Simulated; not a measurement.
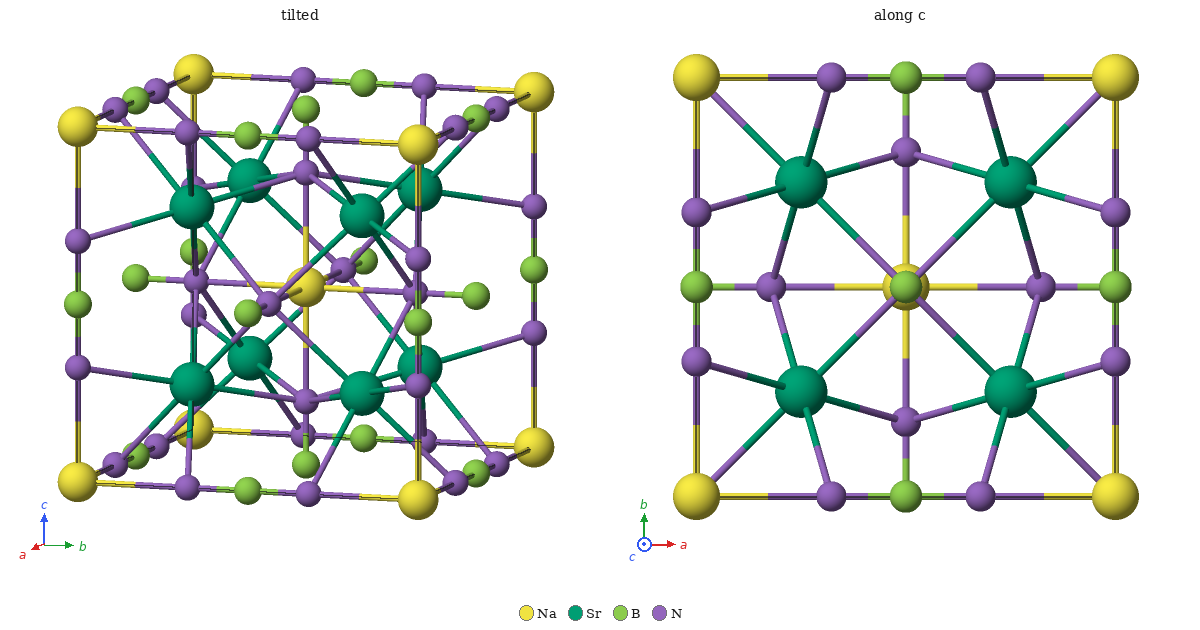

Drawn in the ball-and-stick manner and seen slightly off an axis and along the c axis. The conventional unit cell is drawn as a box.

The cell is given by a = 7.57 Å, b = 7.57 Å, c = 7.57 Å, α = 90.00°, β = 90.00°, γ = 90.00°.

What composition does the cell have?

NaSr4B3N6. The cell holds 2 Na, 8 Sr, 6 B, 12 N, counting shared atoms by their share.

What kind of lattice is this?

Body-centred cubic.

What is Sr bonded to?

Six N in a distorted octahedral arrangement at about 2.7 Å.

What is N bonded to?

Four Sr, one Na and one B in a distorted octahedral arrangement (about 2.7 Å to Sr, 2.4 Å to Na, 1.3 Å to B).

What extended units do the bonds make?

With all bonds counted the structure is a three-dimensional framework. Leaving out the bonds to Na and Sr, what remains is separate BN2 groups.

The structure comes from a structure as deposited in the Crystallography Open Database. The atoms were relaxed in a fixed cell with DFT, PBE, plane-wave PAW, scalar-relativistic.

A run of the calculation behind this (14 atoms in its input) took 30 s on one thread of Arm Neoverse V2. Launch command: `dft run input.yaml --threads 1 --pin off --max-ram 2560MiB --backend cpu --events-out ev --progress --plain --runs-dir out`. The host was shared with other jobs. The program was a development build.
